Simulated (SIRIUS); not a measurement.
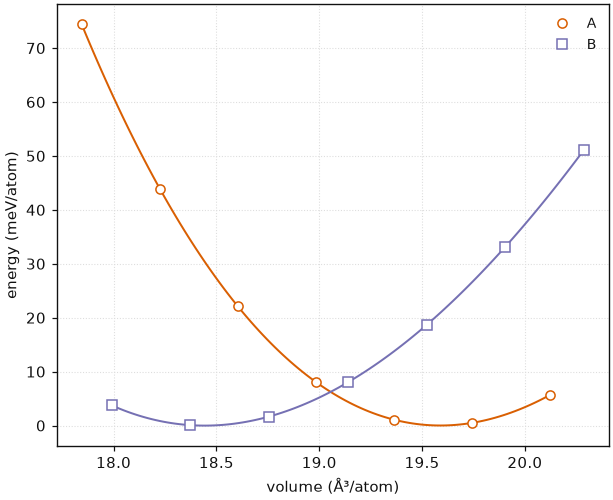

The figure compares two calculations of the energy against volume, each curve from its own zero. The first is for TiS₂, space group P-3m1 (No. 164).

The cell holds 3 atoms.

Calculation (SIRIUS 7.12.0): all-electron LAPW DFT, no spin polarisation; energies at scaled volumes of the given cell, shape and fractions fixed, counted from the fit's minimum, third-order Birch-Murnaghan fit. Level: PBEsol.

- k mesh: 9×9×5
- occupations: Fermi–Dirac
- smearing width: 0.05 eV
- potentials: all electron FP LAPW
- program settings: basis apw+lo standard, gk cutoff 3.89 1/bohr, pw cutoff 20 1/bohr

In the second, Ti is replaced by Ta on all its sites, which gives TaS₂ in the same structure.

Which of A and B is the second calculation, and what did the change do?

Answer. A. The equilibrium volume rises from 18.44 to 19.59 Å³/atom (+6.2 %) and the bulk modulus rises from 104 to 131 GPa (+26 %).

For both, limits of the calculation: shape and atomic fractions are frozen while scaling, which makes layered, chain and framework solids too stiff.

V0 and the bulk modulus come from third-order Birch–Murnaghan fits.

Time and hardware: of two timed runs behind this (PBEsol equation of state; inputs of 3 atoms), the shorter took 18 min of wall time and the longer 29 min, on one thread of Arm Neoverse V1 or Arm Neoverse V2. The hosts were shared, so the times are rough.
